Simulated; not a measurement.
System: GaN, space group P6_3mc (No. 186).

Starting cell:
```yaml
crystal:
  lattice:
    - [3.18261, 0.00000, 0.00000]
    - [-1.59130, 2.75622, 0.00000]
    - [0.00000, 0.00000, 5.18539]
  atoms:
    - { symbol: Ga, position: [0.33333, 0.66667, 0.99920] }
    - { symbol: Ga, position: [0.66667, 0.33333, 0.49920] }
    - { symbol: N, position: [0.33333, 0.66667, 0.37580] }
    - { symbol: N, position: [0.66667, 0.33333, 0.87580] }
```

Computed with an electronic-structure code: perturbation theory at the zone centre of a relaxed insulator, optical modes (intensities summed over a level), dielectric tensors and Born charges, a negative frequency is imaginary, spin-unpolarised plane waves. Level: PBEsol.

```csv
setting,value
periodic directions,3
potentials,PAW
wave cutoff,420 eV
k mesh,9×9×4
```

What does the calculation give for the infrared spectrum of the zone-centre phonons?

The strongest infrared line is at 544.6 cm⁻¹, followed by 522.1 (56 % of it).

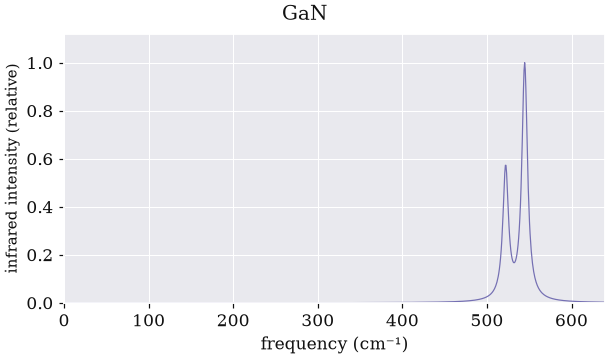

Lines are broadened by Lorentzians of 8 cm⁻¹ full width; the spectrum is scaled to its strongest line. These are zero-field (TO) frequencies; inactive modes don't show.

Keep in mind: response not fully shown to be converged on the k mesh.

Timing: the PBEsol phonon run behind this took 51 s of wall time on 2 threads (processor not recorded). Command: `dft run input.yaml --threads 2 --pin off --max-ram 2211MiB --backend cpu --events-out ev --progress --plain --runs-dir out`. The program was a development build.
